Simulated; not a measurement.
System: Al, space group P6_3/mmc (No. 194).

The given structure:
```
CELL_PARAMETERS angstrom
2.83628 0.00000 0.00000
-1.41814 2.45629 0.00000
0.00000 0.00000 9.32215
ATOMIC_POSITIONS crystal
Al 0.00000 0.00000 0.00000
Al 0.33333 0.66667 0.25000
Al 0.00000 0.00000 0.50000
Al 0.66667 0.33333 0.75000
```

Method: one atom of a crystal moved along a line, all else fixed, by plane-wave density functional theory with PAW datasets, free energies less that of the undisturbed cell, pressure positive in compression; scalar-relativistic. Level: PBEsol, no spin polarisation.

wave cutoff 420 eV; k mesh 18×18×6; occupations Gaussian; smearing width 0.15 eV; k shift (0, 0, 0) (mesh steps); start relaxed; moved atom 2; direction (−0.5, −0.866, 0) (Cartesian unit vector).

The points at displacement −0.1333, 0.0667 and 0.2 follow from computed ones by symmetry.

Describe the result: the energy change, force along the direction (sum over moved atoms) and pressure against displacement. The displacement takes the values −0.2000, −0.1333, −0.0667, 0.0000, 0.0667, 0.1333, 0.1667, 0.2000 Å.

The energy rises on both sides of the starting structure, which is therefore the lowest of these points. The energy change is 0.0233 eV/cell at displacement −0.2000 Å and 0.0233 eV/cell at 0.2000 Å; the lowest computed point is at displacement 0.0000 Å (0.0000 eV/cell), and no other minimum shows. The force along the direction (sum over moved atoms) falls from 0.2298 eV/Å at displacement −0.2000 Å to −0.2298 eV/Å at 0.2000 Å, and changes sign near 0.000 Å. The pressure goes from 0.195 GPa at displacement −0.2000 Å to 0.195 GPa at 0.2000 Å, not monotonically, with a low of 0.009 GPa at 0.0000 Å.

```json
{"displacement (Å)": "-0.2000", "energy change (eV/cell)": "0.0233", "force along the direction (sum over moved atoms) (eV/Å)": "0.2298", "pressure (GPa)": "0.195"}
{"displacement (Å)": "-0.1333", "energy change (eV/cell)": "0.0104", "force along the direction (sum over moved atoms) (eV/Å)": "0.1555", "pressure (GPa)": "0.092"}
{"displacement (Å)": "-0.0667", "energy change (eV/cell)": "0.0026", "force along the direction (sum over moved atoms) (eV/Å)": "0.0785", "pressure (GPa)": "0.030"}
{"displacement (Å)": "0.0000", "energy change (eV/cell)": "0.0000", "force along the direction (sum over moved atoms) (eV/Å)": "0.0000", "pressure (GPa)": "0.009"}
{"displacement (Å)": "0.0667", "energy change (eV/cell)": "0.0026", "force along the direction (sum over moved atoms) (eV/Å)": "-0.0785", "pressure (GPa)": "0.030"}
{"displacement (Å)": "0.1333", "energy change (eV/cell)": "0.0104", "force along the direction (sum over moved atoms) (eV/Å)": "-0.1555", "pressure (GPa)": "0.092"}
{"displacement (Å)": "0.1667", "energy change (eV/cell)": "0.0163", "force along the direction (sum over moved atoms) (eV/Å)": "-0.1931", "pressure (GPa)": "0.139"}
{"displacement (Å)": "0.2000", "energy change (eV/cell)": "0.0233", "force along the direction (sum over moved atoms) (eV/Å)": "-0.2298", "pressure (GPa)": "0.195"}
```

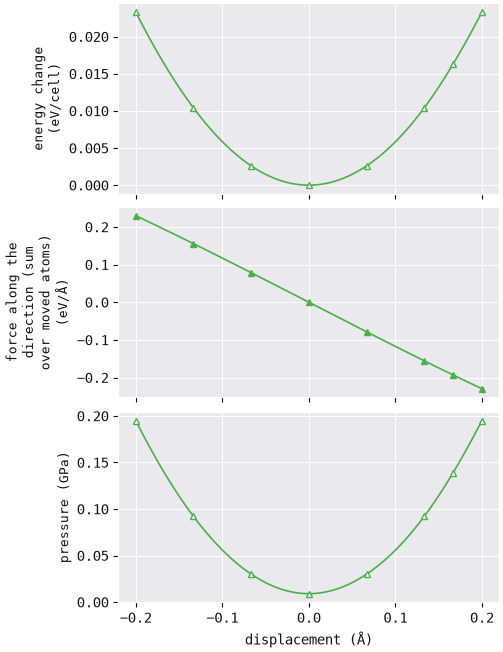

Run times: 5 of the runs behind this (PBEsol single point; inputs of 4 atoms) took 15 s to 2 min of wall time each (median 1.8 min), on one thread of Intel Xeon at 2.5 GHz (Skylake/Cascade Lake). Launch command: `dft run input.yaml --threads 1 --pin off --max-ram 2560MiB --backend cpu --events-out ev --progress --plain --runs-dir out`. The hosts were shared with other jobs. The program was a development build.
